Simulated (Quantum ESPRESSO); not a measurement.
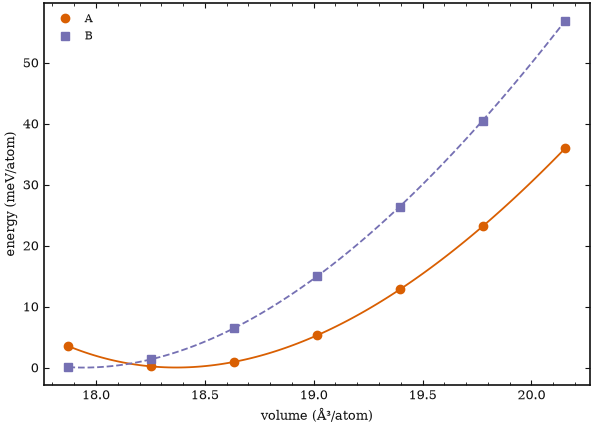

Plotted: energy against volume, with one curve for each functional, for Ge (space group Imma). The labels are replaced by letters. In alphabetical order the cases are: LDA; PBEsol.

Calculation (Quantum ESPRESSO 7.5): plane-wave DFT, no spin polarisation; energies at scaled volumes of the given cell, shape and fractions fixed, counted from the fit's minimum, third-order Birch-Murnaghan fit. All runs: no spin polarisation.

- k mesh: 11×11×11
- occupations: Fermi–Dirac
- smearing width: 0.05 eV
- wave cutoff: 612.3 eV
- density cutoff: 4898 eV

Q: Which letter stands for which functional?

A: A: PBEsol; B: LDA.

Keep in mind: the fit and the printed pressures may not fully agree, or the minimum may lie near the end of the range (LDA); the atomic fractions, and in a volume scan the shape, are frozen while scaling, which makes layered, chain and framework solids too stiff.

Timing: 16 timed runs behind this (inputs of 2 atoms) took 24 s to 3.3 min of wall time each (median 26 s), on 2 MPI ranks of Arm Neoverse V2. Among them: PBEsol single point (7 runs), 25 to 44 s each; LDA equation of state, 3.3 min. Each time covers all that its run computed. The hosts were shared with other jobs.
